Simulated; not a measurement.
**Run report: ZrTi₁₄, nudged elastic band (part 3 of 3)**

Continued. System: ZrTi₁₄ (defect cell, 15 atoms in the cell). Method: DFT PBE, scalar-relativistic, plane waves, PAW, no spin polarisation; cutoff 420 eV, 4×4×4 k-mesh, Gaussian smearing of 0.1 eV. The structure derives from an entry of the Crystallography Open Database. It belongs to a series of runs on one base structure; here: climbing-image band for the jump of Zr by 2.56 A.

Geometry of the input (Å; fractional positions):
```
-4.1120  -4.1120  -4.1120
-4.1120  4.1120  4.1120
4.1120  4.1120  -4.1120
Zr 0.7352  0.0000  0.2648
Ti 0.2410  0.0000  0.7590
Ti 0.7572  0.5102  0.7530
Ti 0.7551  0.2578  0.0046
Ti 0.4909  0.2611  0.2340
Ti 0.2532  0.2578  0.5027
Ti 0.0271  0.2611  0.7701
Ti -0.0071  0.0000  0.0071
Ti 0.7660  0.7389  0.5091
Ti 0.4973  0.7422  0.7468
Ti 0.5067  0.5016  -0.0051
Ti 0.2470  0.4898  0.2428
Ti 0.0051  0.4984  0.4933
Ti 0.2299  0.7389  -0.0271
Ti -0.0046  0.7422  0.2449
```

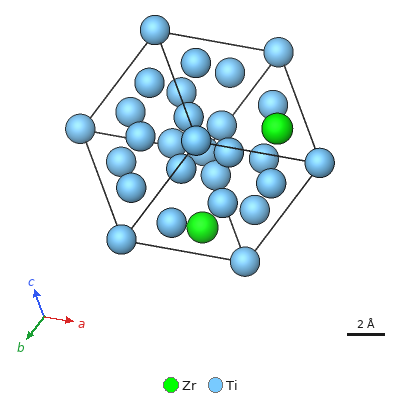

The input geometry (spheres-only view of the cell of the calculation, seen at an oblique angle). An atom can appear more than once, as a periodic image.

Output, continued:
```
  k-point 1: bands = ["-44.0238", "-44.0180", "-43.9866", "-43.9698", "-43.9491", "-43.9465", "-43.9399", "-43.9266", "-43.9182", "-43.9075", "-43.8931", "-43.8869", "-43.8638", "-43.8587", "-36.0099", "-20.5719", "-20.5547", "-20.5519", "-20.5373", "-20.5166", "-20.5047", "-20.4807", "-20.4745", "-20.4513", "-20.4401", "-20.4063", "-20.3983", "-20.3144", "-20.3070", "-20.2816", "-20.2667", "-20.2356", "-20.2274", "-20.2204", "-20.2119", "-20.1947", "-20.1809", "-20.1795", "-20.1427", "-20.1317", "-20.1196", "-20.1060", "-20.1006", "-20.0872", "-20.0777", "-20.0690", "-20.0505", "-20.0397", "-20.0352", "-20.0176", "-20.0036", "-19.9775", "-19.9623", "-19.9453", "-19.9435", "-19.9159", "-19.9034", "-14.0675", "-14.0641", "-14.0219", "8.1149", "8.2100", "9.0847", "9.2249", "10.3529", "10.3861", "10.5348", "10.6475", "10.6775", "10.7740", "10.8523", "10.9609", "11.0920", "11.1394", "11.1829", "11.2760", "11.4588", "11.5513", "11.6336", "11.6977", "11.7569", "11.8538", "11.9044", "12.0041", "12.0536", "12.1197", "12.2137", "12.3526", "12.4745", "12.5230", "12.6050", "12.7206", "12.8445", "12.8661", "12.9328", "12.9891", "13.0959", "13.1630", "13.2743", "13.3218", "13.4304", "13.5279", "13.6533", "13.6749", "13.7123", "13.7811", "13.9088", "13.9905"]
  k-point 2: bands = ["-44.0483", "-43.9908", "-43.9771", "-43.9658", "-43.9574", "-43.9436", "-43.9385", "-43.9310", "-43.9182", "-43.9159", "-43.8924", "-43.8854", "-43.8720", "-43.8521", "-36.0099", "-20.5886", "-20.5507", "-20.5495", "-20.5118", "-20.5059", "-20.4941", "-20.4716", "-20.4675", "-20.4582", "-20.4231", "-20.4193", "-20.3891", "-20.3497", "-20.3023", "-20.2979", "-20.2826", "-20.2511", "-20.2490", "-20.2129", "-20.2029", "-20.2027", "-20.1942", "-20.1740", "-20.1412", "-20.1227", "-20.1202", "-20.1068", "-20.0987", "-20.0829", "-20.0804", "-20.0633", "-20.0465", "-20.0463", "-20.0384", "-20.0182", "-20.0161", "-19.9676", "-19.9555", "-19.9427", "-19.9242", "-19.9228", "-19.8939", "-14.0675", "-14.0640", "-14.0218", "7.2616", "9.2950", "9.3481", "9.5523", "10.3884", "10.4045", "10.4474", "10.6019", "10.6323", "10.6974", "10.8509", "10.9179", "10.9349", "11.0469", "11.0703", "11.1964", "11.3448", "11.5615", "11.6375", "11.7496", "11.8188", "11.8779", "11.9662", "12.0395", "12.1285", "12.1393", "12.1520", "12.2594", "12.3922", "12.5524", "12.6055", "12.6714", "12.7121", "12.7793", "12.8325", "12.9628", "13.0103", "13.1827", "13.2157", "13.4010", "13.4356", "13.4972", "13.6039", "13.6189", "13.8391", "13.8468", "14.0051", "14.1321"]
  k-point 31: bands = ["-44.0483", "-43.9908", "-43.9771", "-43.9658", "-43.9574", "-43.9436", "-43.9385", "-43.9310", "-43.9182", "-43.9159", "-43.8924", "-43.8854", "-43.8720", "-43.8521", "-36.0099", "-20.5886", "-20.5507", "-20.5495", "-20.5118", "-20.5059", "-20.4941", "-20.4716", "-20.4675", "-20.4582", "-20.4231", "-20.4193", "-20.3891", "-20.3497", "-20.3023", "-20.2979", "-20.2826", "-20.2511", "-20.2490", "-20.2129", "-20.2029", "-20.2027", "-20.1942", "-20.1740", "-20.1412", "-20.1227", "-20.1202", "-20.1068", "-20.0987", "-20.0829", "-20.0804", "-20.0633", "-20.0465", "-20.0463", "-20.0384", "-20.0182", "-20.0161", "-19.9676", "-19.9555", "-19.9427", "-19.9242", "-19.9228", "-19.8939", "-14.0675", "-14.0640", "-14.0218", "7.2616", "9.2950", "9.3481", "9.5523", "10.3884", "10.4045", "10.4474", "10.6019", "10.6323", "10.6974", "10.8509", "10.9179", "10.9349", "11.0469", "11.0703", "11.1964", "11.3448", "11.5615", "11.6375", "11.7496", "11.8188", "11.8779", "11.9662", "12.0395", "12.1285", "12.1393", "12.1520", "12.2594", "12.3922", "12.5524", "12.6055", "12.6714", "12.7121", "12.7793", "12.8325", "12.9628", "13.0103", "13.1827", "13.2157", "13.4010", "13.4356", "13.4972", "13.6039", "13.6189", "13.8391", "13.8468", "14.0051", "14.1321"]
this run last wrote the band of iteration 9 to [file]; this run last wrote the band within `neb.f_tol` of iteration 8 to [file]
--- NEB band (5 images, 9 band iterations, 212 SCF iterations) ---
  forward barrier  = 0.107450 eV
  backward barrier = 0.107450 eV
  lagrangian_above_aufbau_ev (what the smearing adds, to first order; not taken off the barriers): saddle image -0.066412 eV, end points -0.057734 and -0.057733 eV
  climbing image's point = of an order that was not read
  energies are F+E_penalty+E_count in eV, relative to image 0
  image     s (Å)  Δ vs image 0  max|band force component| (eV/Å)
      0    0.0000      0.000000                                 —
      1    0.7976      0.034012                          4.079e-2
  *   2    1.6093      0.107450                          1.666e-2
      3    2.4209      0.034011                          4.080e-2
      4    3.2185      0.000000                                 —
  climbing-image geometry (image 2):
  cell:  # Å, volume = 278.1188 Å³
    - [-4.1120350457, -4.1120350457, -4.1120350457]
    - [-4.1120350457, 4.1120350457, 4.1120350457]
    - [4.1120350457, 4.1120350457, -4.1120350457]
  atoms:
    - { symbol: Zr, position: [0.6249998597048078, -6.256380011282481e-9, 0.3750001627531645] }
    - { symbol: Ti, position: [0.2923781337232385, 6.306359814911566e-8, 0.7076217826682776] }
    - { symbol: Ti, position: [0.7365979941327033, 0.4849123732706376, 0.7483143652285167] }
    - { symbol: Ti, position: [0.7536501372446669, 0.25730034609436053, 0.0036501927389759325] }
    - { symbol: Ti, position: [0.451272468335949, 0.2501305334454012, 0.20127249941138714] }
    - { symbol: Ti, position: [0.2536501918213394, 0.25730040257215864, 0.50365017576064] }
    - { symbol: Ti, position: [0.048858087982934784, 0.2501305215211933, 0.7988580323393244] }
    - { symbol: Ti, position: [-0.04237818982417728, -5.8971185400158443e-8, 0.0423781535481744] }
    - { symbol: Ti, position: [0.7987276399752884, 0.7498694781412379, 0.5487274670351291] }
    - { symbol: Ti, position: [0.49634976476906406, 0.7426996624426949, 0.7463497997592826] }
    - { symbol: Ti, position: [0.5134020483162969, 0.5150876171210441, 0.0016856310035058596] }
    - { symbol: Ti, position: [0.2516855933377364, 0.5150876600662357, 0.26340199426802924] }
    - { symbol: Ti, position: [-0.0016855633987073928, 0.484912336191462, 0.4865980112670635] }
    - { symbol: Ti, position: [0.2011420232652224, 0.7498694764560382, -0.04885808368718389] }
    - { symbol: Ti, position: [-0.0036501891863622293, 0.7426995948415043, 0.24634981570571335] }
```

The last band as extended XYZ (Å, eV, eV/Å):
```
15
Lattice="-4.1120 -4.1120 -4.1120 -4.1120 4.1120 4.1120 4.1120 4.1120 -4.1120" Properties=species:S:1:pos:R:3:forces:R:3 image=0 energy=-39176.38566
Zr   -1.9344   -1.9344   -4.1120    0.0022   0.0022   0.0000
Ti    2.1302    2.1302   -4.1120   -0.0018  -0.0018   0.0000
Ti   -2.1153    2.0809   -4.1120   -0.0011   0.0016   0.0000
Ti   -4.1458   -2.0259   -2.0639    0.0018  -0.0033  -0.0031
Ti   -2.1303    0.0168   -1.9073    0.0004   0.0000  -0.0018
Ti   -0.0338    2.0862   -2.0482    0.0018  -0.0033   0.0031
Ti    1.9817    4.1288   -2.2047    0.0004   0.0000   0.0018
Ti    0.0585    0.0585    0.0000    0.0010   0.0010   0.0000
Ti   -4.0953    1.9817   -2.2047    0.0000   0.0004   0.0018
Ti   -2.0259    4.0783   -2.0639   -0.0033   0.0018  -0.0031
Ti   -4.1674   -0.0423    0.0000   -0.0045   0.0048   0.0000
Ti   -2.0311    1.9967    0.0000    0.0016  -0.0011   0.0000
Ti   -0.0423    4.0567    0.0000    0.0048  -0.0045   0.0000
Ti   -4.0953    1.9817    2.2047    0.0000   0.0004  -0.0018
Ti   -2.0259    4.0783    2.0639   -0.0033   0.0018   0.0031
15
Lattice="-4.1120 -4.1120 -4.1120 -4.1120 4.1120 4.1120 4.1120 4.1120 -4.1120" Properties=species:S:1:pos:R:3:forces:R:3 image=1 energy=-39176.35165
Zr   -1.5250   -1.5250   -4.1120   -0.0442  -0.0442   0.0000
Ti    1.9226    1.9226   -4.1120    0.0201   0.0201   0.0000
Ti   -2.0088    1.9992   -4.1120    0.0087   0.0120   0.0000
Ti   -4.1049   -2.0227   -2.1325    0.0026   0.0015  -0.0124
Ti   -2.1070    0.0115   -1.7281   -0.0079   0.0142  -0.0022
Ti    0.0071    2.0893   -1.9796    0.0026   0.0015   0.0124
Ti    2.0050    4.1236   -2.3839   -0.0079   0.0142   0.0022
Ti    0.2186    0.2186    0.0000   -0.0261  -0.0261   0.0000
Ti   -4.1005    2.0050   -2.3839    0.0142  -0.0079   0.0022
Ti   -2.0227    4.1192   -2.1325    0.0015   0.0026  -0.0124
Ti   -4.2063   -0.0004    0.0000   -0.0013   0.0100   0.0000
Ti   -2.1129    2.1032    0.0000    0.0120   0.0087   0.0000
Ti   -0.0004    4.0178    0.0000    0.0100  -0.0013   0.0000
Ti   -4.1005    2.0050    2.3839    0.0142  -0.0079  -0.0022
Ti   -2.0227    4.1192    2.1325    0.0015   0.0026   0.0125
15
Lattice="-4.1120 -4.1120 -4.1120 -4.1120 4.1120 4.1120 4.1120 4.1120 -4.1120" Properties=species:S:1:pos:R:3:forces:R:3 image=2 energy=-39176.27821
Zr   -1.0280   -1.0280   -4.1120    0.0000   0.0000   0.0000
Ti    1.7075    1.7075   -4.1120    0.0048   0.0048   0.0000
Ti   -1.9458    2.0422   -4.1120   -0.0167  -0.0040   0.0000
Ti   -4.1421   -2.0260   -2.0560    0.0042  -0.0042   0.0000
Ti   -2.0566    0.0005   -1.6547    0.0108  -0.0108   0.0064
Ti   -0.0300    2.0860   -2.0560    0.0042  -0.0042   0.0000
Ti    2.0555    4.1126   -2.4573    0.0108  -0.0108  -0.0064
Ti    0.3485    0.3485    0.0000   -0.0048  -0.0048   0.0000
Ti   -4.1115    2.0555   -2.4573   -0.0108   0.0108  -0.0064
Ti   -2.0260    4.0820   -2.0560   -0.0042   0.0042   0.0000
Ti   -4.2223    0.0139    0.0000    0.0167   0.0040   0.0000
Ti   -2.0699    2.1662    0.0000   -0.0040  -0.0167   0.0000
Ti    0.0139    4.0018    0.0000    0.0040   0.0167   0.0000
Ti   -4.1115    2.0555    2.4573   -0.0108   0.0108   0.0064
Ti   -2.0260    4.0820    2.0560   -0.0042   0.0042   0.0000
15
Lattice="-4.1120 -4.1120 -4.1120 -4.1120 4.1120 4.1120 4.1120 4.1120 -4.1120" Properties=species:S:1:pos:R:3:forces:R:3 image=3 energy=-39176.35165
Zr   -0.5310   -0.5310   -4.1120    0.0442   0.0442   0.0000
Ti    1.8374    1.8374   -4.1120    0.0261   0.0261   0.0000
Ti   -1.9618    2.0564   -4.1120    0.0013  -0.0100   0.0000
Ti   -4.1454   -2.0632   -1.9796   -0.0015  -0.0026   0.0124
Ti   -2.0675    0.0510   -1.7281   -0.0142   0.0079  -0.0022
Ti   -0.0333    2.0489   -2.1325   -0.0015  -0.0026  -0.0124
Ti    2.0445    4.1630   -2.3839   -0.0142   0.0079   0.0022
Ti    0.1334    0.1334    0.0000   -0.0201  -0.0201   0.0000
Ti   -4.0611    2.0445   -2.3839    0.0079  -0.0142   0.0022
Ti   -2.0632    4.0787   -1.9796   -0.0026  -0.0015   0.0124
Ti   -4.1592    0.0568    0.0000   -0.0087  -0.0120   0.0000
Ti   -2.0557    2.1502    0.0000   -0.0100   0.0013   0.0000
Ti    0.0568    4.0649    0.0000   -0.0120  -0.0087   0.0000
Ti   -4.0611    2.0445    2.3839    0.0079  -0.0142  -0.0022
Ti   -2.0632    4.0787    1.9796   -0.0026  -0.0015  -0.0124
15
Lattice="-4.1120 -4.1120 -4.1120 -4.1120 4.1120 4.1120 4.1120 4.1120 -4.1120" Properties=species:S:1:pos:R:3:forces:R:3 image=4 energy=-39176.38566
Zr   -0.1217   -0.1217   -4.1120   -0.0022  -0.0022   0.0000
Ti    1.9975    1.9975   -4.1120   -0.0010  -0.0010   0.0000
Ti   -2.0006    2.0984   -4.1120    0.0045  -0.0048   0.0000
Ti   -4.1422   -2.0223   -2.0482    0.0033  -0.0018   0.0031
Ti   -2.0728    0.0743   -1.9073    0.0000  -0.0004  -0.0018
Ti   -0.0301    2.0898   -2.0639    0.0033  -0.0018  -0.0031
Ti    2.0392    4.1863   -2.2047    0.0000  -0.0004   0.0018
Ti   -0.0742   -0.0742    0.0000    0.0018   0.0018   0.0000
Ti   -4.0378    2.0392   -2.2047   -0.0004   0.0000   0.0018
Ti   -2.0223    4.0819   -2.0482   -0.0018   0.0033   0.0031
Ti   -4.0528   -0.0249    0.0000    0.0011  -0.0016   0.0000
Ti   -2.0137    2.1114    0.0000   -0.0048   0.0045   0.0000
Ti   -0.0249    4.1713    0.0000   -0.0016   0.0011   0.0000
Ti   -4.0378    2.0392    2.2047   -0.0004   0.0000  -0.0018
Ti   -2.0223    4.0819    2.0482   -0.0018   0.0033  -0.0031
```

A run of the PBE path search behind this (15 atoms in its input) took 10 min (wall time) on 4 threads of Intel Xeon Platinum 8488C (Sapphire Rapids), with a peak memory of 2.8 GiB. The command was `dft run input.yaml --threads 4 --pin off --max-ram 8192MiB --backend cpu --events-out ev --progress --plain --runs-dir out`. The host was shared with other jobs. The program was a development build.
